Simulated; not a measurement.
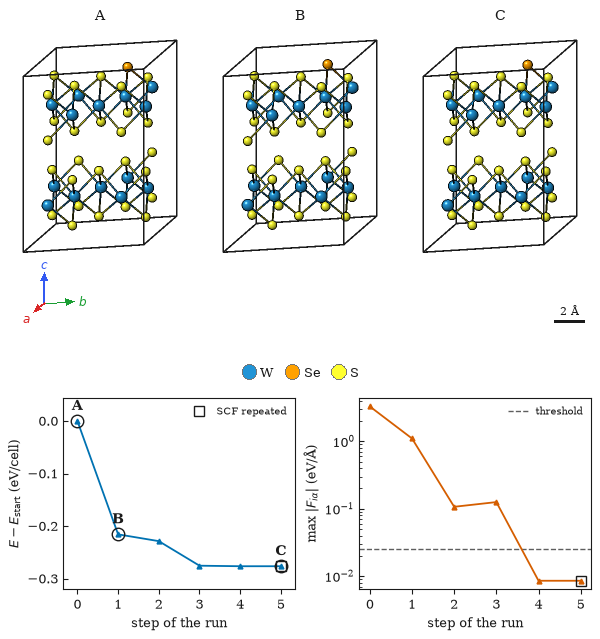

Frames of a relaxation of a defect cell of composition W14SeS27, marked on the history of the run. The picture is a ball-and-stick view of the cell of the calculation, seen slightly off an axis.

Case: Se on a S site (f), charge +0, atoms relaxed at the host's cell.

All numbers below come from DFT PBE+D3(BJ), scalar-relativistic, plane waves, PAW. Set-up: plane-wave cutoff 420 eV; k-point mesh 2 × 2 × 2; occupations gaussian; smearing width 0.01 eV; no spin polarisation; atoms relaxed in a fixed cell; force threshold 0.025 eV/Å; at most 45 steps.

> What happens along the run?

The largest move is that of the Se atom, 0.15 Å along +c. By element the largest moves are Se 0.15 Å, W 0.02 Å, S 0.02 Å. The cell doesn't change. Near-neighbour distances that change, for instance: Se–W 2.407 → 2.527 Å, W–W 3.154 → 3.183 Å, W–W 3.154 → 3.139 Å. Bond angles that change, for instance: W–Se–W 81.9° → 78.1°. Over 4 accepted moves (5 points after the start) the energy falls by 0.276 eV per cell of the calculation. Largest force component: 3.3 eV/Å at the start, 0.0085 eV/Å at the end. 1 step only repeated the SCF at the same geometry. The run took 3.3 min on 4 threads of Arm Neoverse N1, with other jobs on the host, peak memory 3.2 GiB. From step 0 to 1: the Se atom moves most (0.19 Å), energy −0.216 eV per cell of the calculation. From step 1 to 5: the Se atom moves most (0.04 Å), energy −60.6 meV per cell of the calculation.

Limits of the set-up: the periodic images lie only 8.3 Å apart, so the values are limited by the cell's size.
